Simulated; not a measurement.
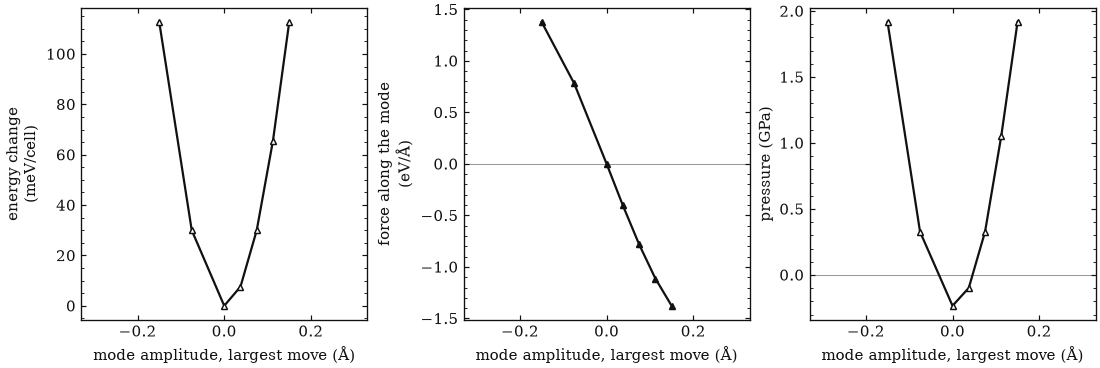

The figure shows the energy change, force along the mode and pressure against mode amplitude for MnIr, space group P4/mmm (No. 123).

Structure:
```
CELL_PARAMETERS angstrom
2.62433 0.00000 0.00000
0.00000 2.62433 0.00000
0.00000 0.00000 3.61451
ATOMIC_POSITIONS crystal
Mn 0.50000 0.50000 0.50000
Ir 0.00000 0.00000 0.00000
```

Displacement pattern for amplitude 1 (x, y, z for each atom, in the order of the cell):
| atom | x | y | z |
| --- | --- | --- | --- |
| Mn1 | 0.00 | 0.00 | 1.00 |
| Ir2 | 0.00 | 0.00 | −0.29 |

Computed with an electronic-structure code: a normal mode of the cell frozen into a crystal at growing amplitude, by plane-wave density functional theory with PAW datasets, free energies less that of the undisturbed cell, pressure positive in compression; scalar-relativistic. Level: PBEsol, collinear spin.

```tsv
setting	value
wave cutoff	420 eV
k mesh	22×22×16
occupations	Gaussian
smearing width	0.15 eV
k shift	(0, 0, 0) (mesh steps)
start	relaxed
```

The points at mode amplitude −0.225, −0.075, 0.15 and 0.3 follow from computed ones by symmetry.

The points at mode amplitude −0.3000 Å, −0.2250 Å, 0.1875 Å, 0.2250 Å, 0.2625 Å and 0.3000 Å are left out of the plot. What values does the calculation give there?

| mode amplitude, largest move (Å) | energy change (meV/cell) | force along the mode (eV/Å) | pressure (GPa) |
| --- | --- | --- | --- |
| −0.3000 | 526.8 | 4.81 | 17.3 |
| −0.2250 | 250.4 | 2.64 | 7.4 |
| 0.1875 | 168.6 | −1.76 | 3.7 |
| 0.2250 | 250.4 | −2.64 | 7.4 |
| 0.2625 | 368.2 | −3.67 | 11.9 |
| 0.3000 | 526.8 | −4.81 | 17.3 |

Limits of the calculation: state may not be the lowest.

Run times: 9 of the runs behind this (PBEsol single point; inputs of 2 atoms) took 24 to 65 s of wall time each (median 35 s), on 1 to 2 threads of AMD EPYC 9R45 (Zen 5) or Intel Xeon 6975P-C (Granite Rapids). Launch command of the longest: `dft run input.yaml --threads 2 --pin off --max-ram 5120MiB --backend cpu --events-out ev --progress --plain --runs-dir out`. The hosts were shared with other jobs. The program was a development build.
